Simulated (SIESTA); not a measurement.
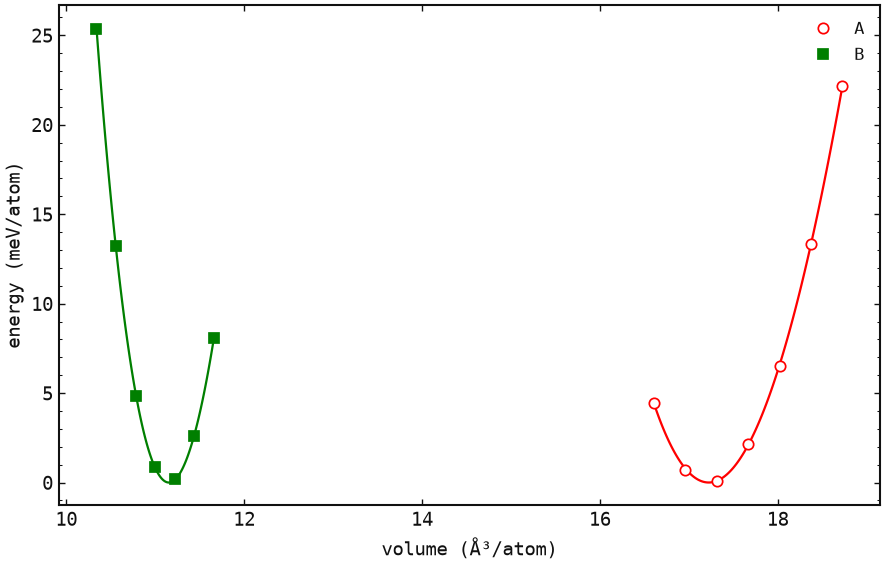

The figure compares two calculations of the energy against volume, each curve from its own zero. The first is for MnO, space group Fm-3m (No. 225).

The cell holds 2 atoms.

Calculation (SIESTA 5.4.2): DFT in numerical atomic orbitals with pseudopotentials, collinear spins; energies at scaled volumes of the given cell, shape and fractions fixed, counted from the fit's minimum, third-order Birch-Murnaghan fit. Level: PBE, collinear spin.

- k mesh: 10×10×10
- occupations: Fermi–Dirac
- smearing width: 0.05 eV
- potentials: PseudoDojo 0.4 standard, converted to PSML
- program settings: basis DZP, mesh cutoff 800 Ry

In the second, O is replaced by S on all its sites, which gives MnS in the same structure. The second calculation uses k mesh 9×9×9.

**Which of A and B is the second calculation, and what did the change do?**

A. The equilibrium volume rises from 11.15 to 17.22 Å³/atom (+54 %) and the bulk modulus falls from 121 to 61 GPa (−50 %).

For MnO, limits of the calculation: mulliken charges of long orbitals; short basis over semicore shells.

For MnS, limits of the calculation: short basis over semicore shells.

V0 and the bulk modulus come from third-order Birch–Murnaghan fits.

Of two timed runs behind this (PBE equation of state; inputs of 2 atoms), the shorter took 6.6 min of wall time and the longer 11 min, on one thread of Arm Neoverse V1 or Arm Neoverse V2. The hosts were shared with other jobs, which can slow a run.
